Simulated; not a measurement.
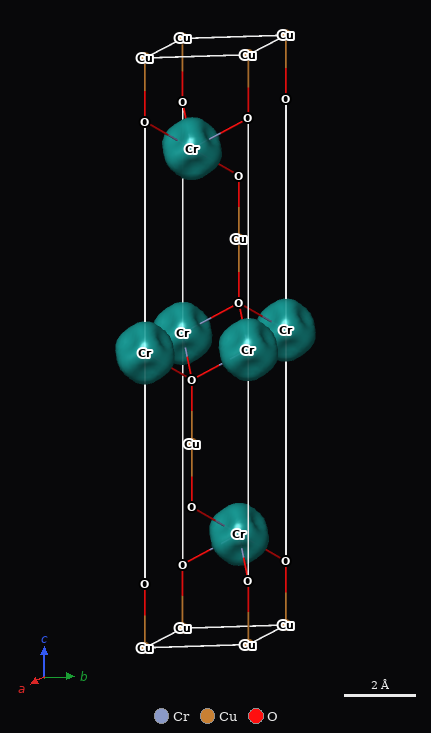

CrCuO2. Isosurfaces of the magnetisation density (up minus down) at +0.3 (teal) and −0.3 e/Å³ (pink), seen slightly off an axis. Sticks mark near contacts.

Space group R-3m; computed pressure about −4 GPa in this cell; spin-polarised.

The calculation used DFT, PBEsol, PAW with the program's default frozen-core files, scalar-relativistic.

Core electrons are frozen (PAW), and the valence fields are smoothed inside the atomic spheres.

```yaml
crystal:
  lattice:
    - [2.97340, 0.00000, 0.00000]
    - [-1.48670, 2.57504, 0.00000]
    - [0.00000, 0.00000, 17.10000]
  atoms:
    - { symbol: Cr, position: [0.33333, 0.66667, 0.16667] }
    - { symbol: Cr, position: [0.00000, 0.00000, 0.50000] }
    - { symbol: Cr, position: [0.66667, 0.33333, 0.83333] }
    - { symbol: Cu, position: [0.00000, 0.00000, 0.00000] }
    - { symbol: Cu, position: [0.66667, 0.33333, 0.33333] }
    - { symbol: Cu, position: [0.33333, 0.66667, 0.66667] }
    - { symbol: O, position: [0.00000, 0.00000, 0.10792] }
    - { symbol: O, position: [0.66667, 0.33333, 0.44125] }
    - { symbol: O, position: [0.33333, 0.66667, 0.77459] }
    - { symbol: O, position: [0.66667, 0.33333, 0.22541] }
    - { symbol: O, position: [0.33333, 0.66667, 0.55875] }
    - { symbol: O, position: [0.00000, 0.00000, 0.89208] }
```

Describe the spin distribution.

Answer. The largest spin moments sit on Cr: +2.4 μB (×3) in one cell of 12 atoms: parallel main moments, as the calculation's own cell holds one site of this kind. The cell of the calculation (4 atoms) carries 3.0 μB of net spin moment. Only one sign reaches the isovalue.

Run time: the run behind this (4 atoms in its input) took 6.1 s on 2 threads of AMD EPYC 9R45 (Zen 5), with a peak memory of 0.61 GiB. The command was `dft run input.yaml --threads 2 --pin off --max-ram 6144MiB --backend cpu --events-out ev --progress --plain --runs-dir out`. The host was shared with other jobs. The program was a development build.
